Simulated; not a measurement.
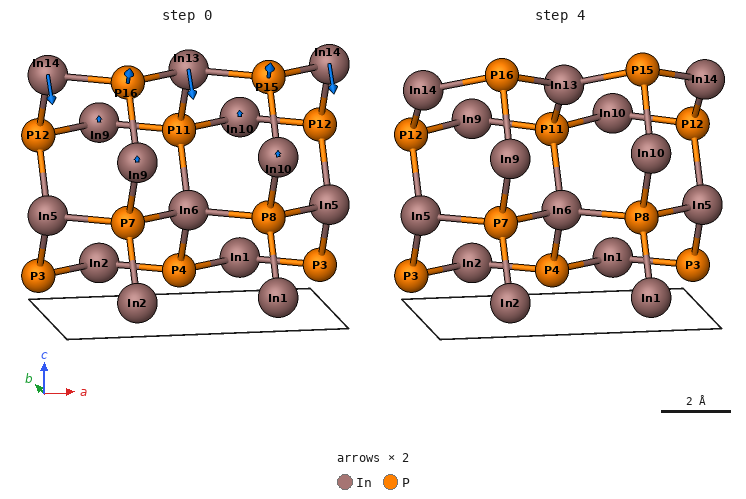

The structure of a slab of composition InP (cut from the F-43m phase) before (left) and after (right) a constrained relaxation, at one scale. The blue arrows give the displacements, magnified 2 times.

A ball-and-stick model of the cell of the calculation, outlined in the plane, without the vacuum (origin shifted), seen slightly off an axis.

Case: clean slab, lower planes held. The slab is the (1 1 0) face of InP. 8 atoms are held fixed.

The calculation used DFT PBE+D3(BJ), scalar-relativistic, plane waves, PAW. (plane-wave cutoff 420 eV; k-point mesh 2 × 3 × 1; occupations gaussian; smearing width 0.05 eV; no spin polarisation; dipole correction; atoms relaxed in a fixed cell; force threshold 0.03 eV/Å; at most 70 steps)

> What changed between the two?

The largest moves, 0.52 Å, are those of In13 and In14. In13 goes at 44° to the normal (−c side). By element the largest moves are In 0.52 Å, P 0.30 Å. The cell stays as it was. Near-neighbour distances that change, for instance: P7–In9 2.552 → 2.627 Å, In5–P12 2.552 → 2.582 Å, In13–P15 2.552 → 2.523 Å, In10–P15 2.552 → 2.574 Å. Bond angles that change, for instance: In10–P15–In13 109.5° → 92.1°, P11–In13–P15 109.5° → 122.8°, In5–P12–In14 109.5° → 96.6°. The energy falls by 0.987 eV per cell of the calculation in 4 geometry steps. The largest force component left free by the constraints goes from 1 to 0.013 eV/Å.

Time and hardware: a run of the PBE+D3(BJ) relaxation behind this (16 atoms in its input) took 93 s of wall time on 4 threads of Intel Xeon Platinum 8259CL (Skylake/Cascade Lake), with a peak memory of 1.8 GiB. Launch command: `dft run input.yaml --threads 4 --pin off --max-ram 10240MiB --backend cpu --events-out ev --progress --plain --runs-dir out`. The host was shared with other jobs. The program was a development build.
